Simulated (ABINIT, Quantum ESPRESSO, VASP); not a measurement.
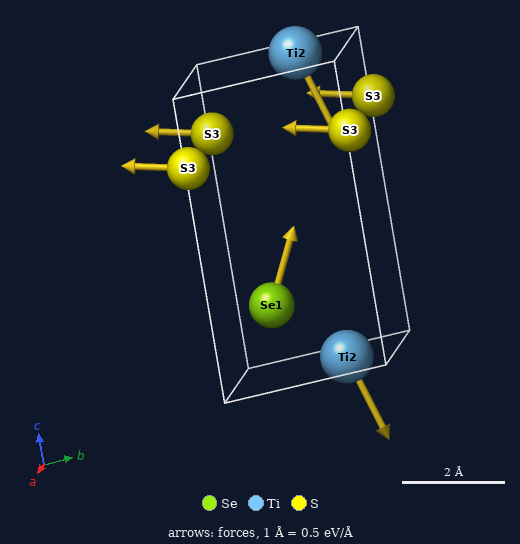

TiSeS (3 atoms) with its atoms moved off their places at random, by some hundredths of an ångström. The arrows are the forces from VASP (PBE potentials, release 64 Se, Ti_sv, S). The parent cell is a structure listed in the Materials Project. It needn't be the stable form of this composition.

```
Se Ti S
1.0
     3.48827    0.00000    0.00000
    -1.74413    3.02093    0.00000
     0.00000    0.00000    6.18189
Se Ti S
1 1 1
Direct
  0.66713 0.32169 0.24396
  0.32515 0.65687 0.99346
  0.01383 0.02434 0.77110
```

The same cell was run in three programs or potential sets. Alike in all runs: functional PBE; k mesh 9 × 9 × 5 on the run's cell of 3 atoms; occupations fermi-dirac, width 0.05 eV; no spin polarisation; no spin-orbit coupling. The table gives the size of the force on each atom, with the net force on the cell removed.

```tsv
program	force on Se1 (eV/Å)	force on Ti2 (eV/Å)	force on S3 (eV/Å)
VASP (PBE potentials, release 64 Se, Ti_sv, S)	0.609	0.675	0.473
ABINIT (JTH PAW PBE v2.0)	0.602	0.666	0.472
Quantum ESPRESSO (SSSP 1.3 efficiency)	?	?	?
```

What does Quantum ESPRESSO (SSSP 1.3 efficiency) give?

Answer. 0.599 eV/Å on Se1, 0.671 eV/Å on Ti2 and 0.471 eV/Å on S3. The medians of the other rows are 0.606, 0.670, 0.472 eV/Å.

How well do the programs agree?

Answer. The force on Ti2, the largest, spans 0.666 to 0.675 eV/Å. Against the median force vectors, the rows deviate by 0.005 eV/Å rms as a rule and by 0.005 eV/Å at most. With one functional throughout, the spread comes from potentials, basis sets and numerical settings. Deviations count direction as well as size.

Wall times with 3 atoms in the input: PBE single point in Quantum ESPRESSO, 3.7 min on one thread of Arm Neoverse V1. The hosts were shared, so the times are rough. Quantum ESPRESSO was version 7.5.
